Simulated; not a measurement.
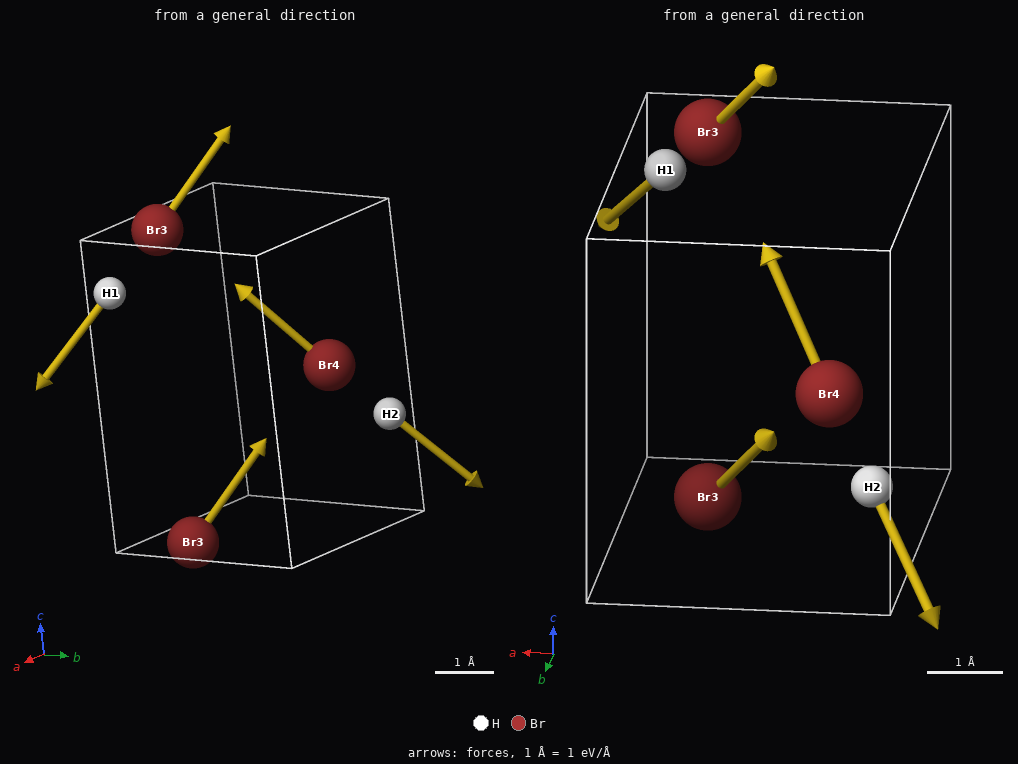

Structure drawing (spheres-only), viewed from two general directions. Thin lines show the simulation cell, with boundary atoms drawn in all their periodic places. The arrows are the computed forces on the atoms.

System: HBr. The calculation: unnamed code, DFT LDA, scalar-relativistic, plane waves, PAW, with a 420 eV plane-wave basis, a 6×6×4 sampling of the Brillouin zone, Gaussian smearing of 0.05 eV, no spin polarisation.

Is this an equilibrium geometry?

Answer. No. The atoms still feel forces of up to about 1.9 eV/Å, far above a usual threshold of 0.01 to 0.03 eV/Å.

How large is the mean force on each element?

Answer. Mean magnitudes: about H 1.9 eV/Å, Br 1.8 eV/Å.

The model was built from a structure as deposited in the Crystallography Open Database. Earlier steps of the study may have refined or changed the cell and positions. It went into a calculation with the program.

Run time: the LDA single point behind this (4 atoms in its input) took 1.5 s of wall time on one thread (processor not recorded). Launch command: `dft run input.yaml --threads 1 --pin off --max-ram 1228MiB --backend cpu --events-out ev --progress --plain --runs-dir out`. The program was a development build.
